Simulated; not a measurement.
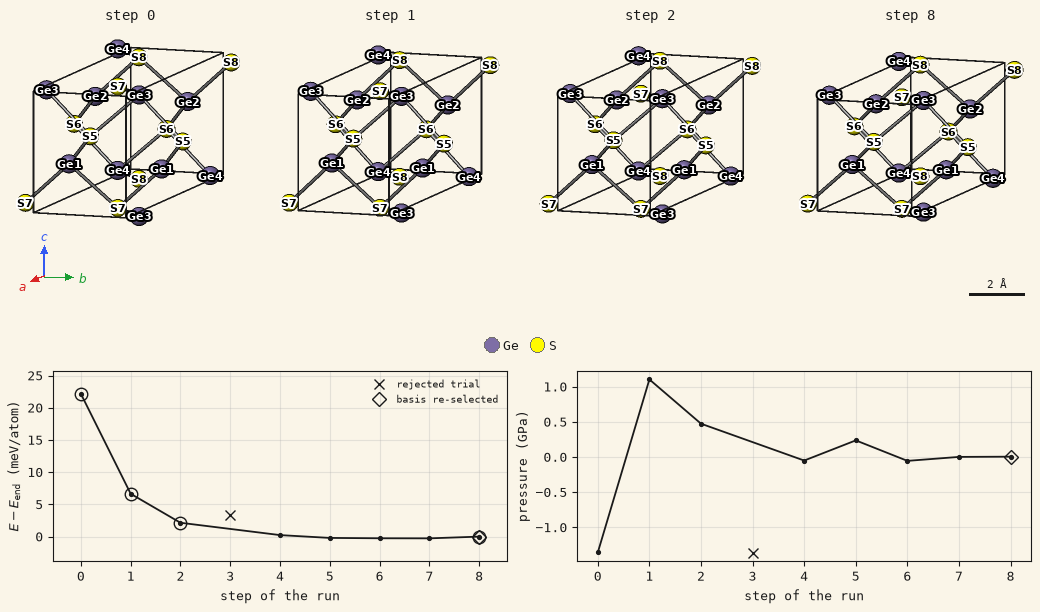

Frames of a relaxation of a crystal of GeS (built on the database structure type), marked on the history of the run. The picture is a ball-and-stick view of the cell of the calculation, seen slightly off an axis.

These are results of DFT, PBEsol, plane waves, PAW, not measurements.

The input:
```yaml
crystal:
  lattice:
    - [10.78075161, 0.0, 0.0]
    - [0.0, 3.60314037, 0.0]
    - [0.0, 0.0, 4.52312513]
  atoms:
    - { symbol: Ge, position: [0.87224634, 0.25, 0.36689105] }
    - { symbol: Ge, position: [0.12775366, 0.75, 0.63310895] }
    - { symbol: Ge, position: [0.62775366, 0.75, 0.86689105] }
    - { symbol: Ge, position: [0.37224634, 0.25, 0.13310895] }
    - { symbol: S, position: [0.65483072, 0.25, 0.51478817] }
    - { symbol: S, position: [0.34516928, 0.75, 0.48521183] }
    - { symbol: S, position: [0.84516928, 0.75, 0.01478817] }
    - { symbol: S, position: [0.15483072, 0.25, 0.98521183] }
kpoints:
  mp_grid: { grid: [2, 6, 6] }
hamiltonian:
  xc: pbesol
scf:
  occupations: { method: fermi_dirac, width: 0.03 }
relax:
  f_tol: 0.01
  cell: {}
  max_steps: 120
```

Command:
```bash
dft run input.yaml --threads 4 --pin off --max-ram 4608MiB --backend cpu --events-out ev --progress --plain --runs-dir out
```

Q: Describe the path.

A: The largest moves relative to the cell, 0.099 Å, are those of 8 atoms (Ge1, Ge2, Ge3, Ge4 and others). Ge4 goes along [1 0 −2]. Largest moves by element: Ge 0.099 Å, S 0.098 Å. The volume changes by −10.4 %, with a 10.781 → 10.341 Å (−4.1 %), b 3.603 → 3.666 Å (+1.7 %), c 4.523 → 4.155 Å (−8.1 %). Near-neighbour distances that change, for instance: Ge1–S7 2.422 → 2.448 Å. Among the angles between lasting bonds that change: Ge2–S6–Ge4 107.2° → 104.1°, S6–Ge2–S8 93.7° → 90.7°. The space group stays Pnma (No. 62). After 6 accepted moves (8 points after the start) the energy has fallen by 22.2 meV per atom. The largest force component goes from 0.13 to 0.00058 eV/Å. The pressure goes from −1.36 to 0.01 GPa. The line search rejected the trial step at point 3 of the run, counted from 0. At 1 point the geometry stayed and the basis and grid were re-selected for the new cell (energy shift of 0.3 meV per atom at most each time). Energy changes below include the shifts from bases selected anew. From step 0 to 1: Ge atoms move most (0.10 Å), volume −10.4 %, energy −15.5 meV per atom. From step 1 to 2: Ge atoms move most (0.03 Å), volume +0.9 %, energy −4.5 meV per atom. From step 2 to 8: Ge atoms move most (0.06 Å), volume −0.8 %, energy −2.1 meV per atom.

The PBEsol relaxation behind this (8 atoms in its input) took 31 s of wall time on 4 threads of Arm Neoverse V2, with a peak memory of 0.64 GiB. The host was shared, so the time is rough. The program was a development build.
